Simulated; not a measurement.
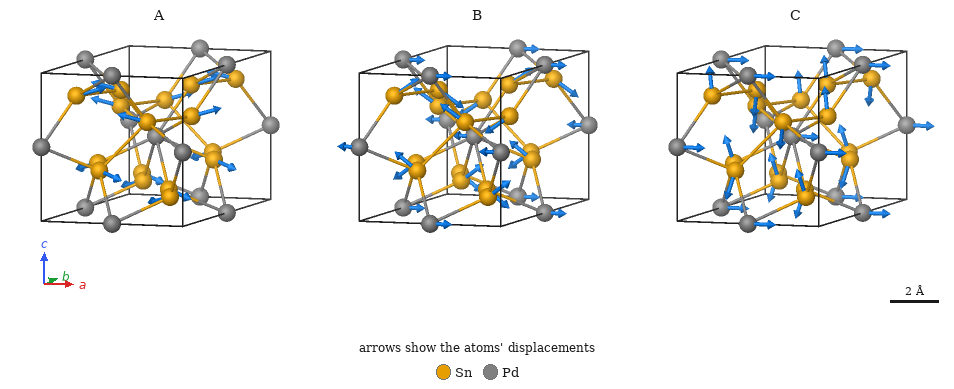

Modes of a crystal of Sn₄Pd, space group Ccce (No. 68), at the zone centre. Displacements are drawn as blue arrows; their common scale and sign are arbitrary. Style: ball-and-stick. Shown: the conventional cell (2 times the calculation's cell), slightly off an axis. Lengths and directions refer to the drawn axes.

Computed with an electronic-structure code, DFT LDA, scalar-relativistic, plane waves, PAW.

The frequencies depend somewhat on the k-mesh and the smearing.

Give the symmetry species and the selection rules of each.

Answer. A is A_u, silent by symmetry (neither infrared- nor Raman-active) (146 cm⁻¹). B is B₃g, Raman-active by symmetry (98 cm⁻¹). C is B₃u, infrared-active by symmetry (81 cm⁻¹). The crystal has a centre of inversion, so no mode is both. In a metal the free carriers screen the infrared response.

Cost: the LDA phonon run behind this took 26 min (wall time) on 2 threads of Intel Xeon 6975P-C (Granite Rapids), with a peak memory of 5.1 GiB. The host was shared, so the time is rough. The program was a development build.
